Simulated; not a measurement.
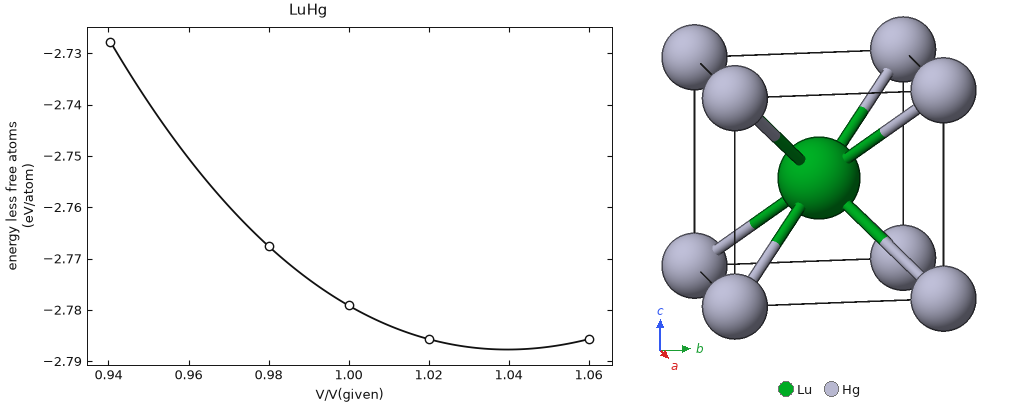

Plotted: energy less free atoms against V/V(given) for LuHg, space group Pm-3m (No. 221). The conventional cell is drawn beside the plot.

Structure:
```cif
data_structure
_symmetry_space_group_name_H-M 'P 1'
_symmetry_Int_Tables_number 1
_cell_length_a 3.6070
_cell_length_b 3.6070
_cell_length_c 3.6070
_cell_angle_alpha 90.000
_cell_angle_beta 90.000
_cell_angle_gamma 90.000
_cell_volume 46.93
loop_
_atom_site_label
_atom_site_type_symbol
_atom_site_fract_x
_atom_site_fract_y
_atom_site_fract_z
_atom_site_occupancy
Lu1 Lu 0.50000 0.50000 0.50000 1
Hg1 Hg 0.00000 0.00000 0.00000 1
```

Calculation: periodic Kohn-Sham DFT of a crystal at fixed atoms, scaled to the stated factor times the given cell, energy less spherical unpolarised free atoms. Level: PBE, no spin-orbit coupling.

| setting | value |
| --- | --- |
| method | all-electron LAPW |
| relativity | scalar |
| k mesh | 10×10×10 |
| occupations | Fermi–Dirac |
| smearing width | 0.05 eV |
| basis error target | 0.25 (meV/atom) |
| nucleus | Gaussian |

V(given) is 23.46 Å³/atom.

This calculation gives: equilibrium volume 24.40 Å³/atom and bulk modulus 72.0 GPa.

Now Lu is replaced by Y on all its sites, which gives YHg in the same structure. The second calculation uses k mesh 11×11×11 and smearing width 0.08 eV. Predict the effect.

The equilibrium volume rises from 24.40 to 25.88 Å³/atom (+6.1 %) and the bulk modulus falls from 72.0 to 65.4 GPa (−9.2 %).

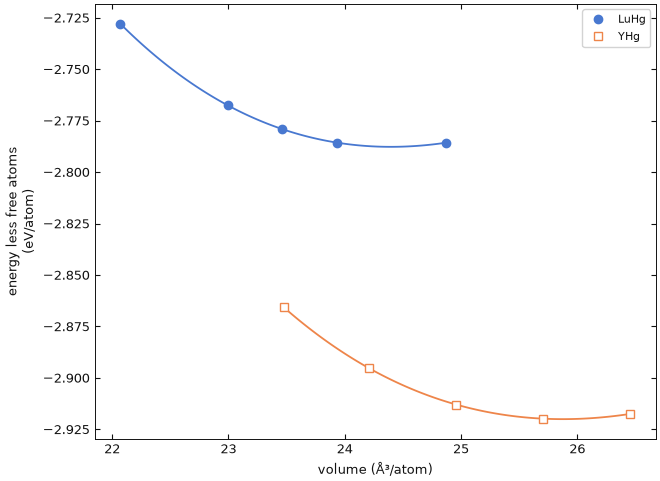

The two results together.

For both, limits of the calculation: no spin-orbit coupling on heavy atoms.

V0 and the bulk modulus come from third-order Birch–Murnaghan fits.

Timing: 10 timed runs behind this (inputs of 2 atoms) needed 29 to 53 s of wall time each (median 34 s), on one thread (processor not recorded). Launch command: `dft run input.yaml --threads 1 --pin off --max-ram 2048MiB --backend cpu --events-out ev --progress --plain --runs-dir out`. The program was a development build.
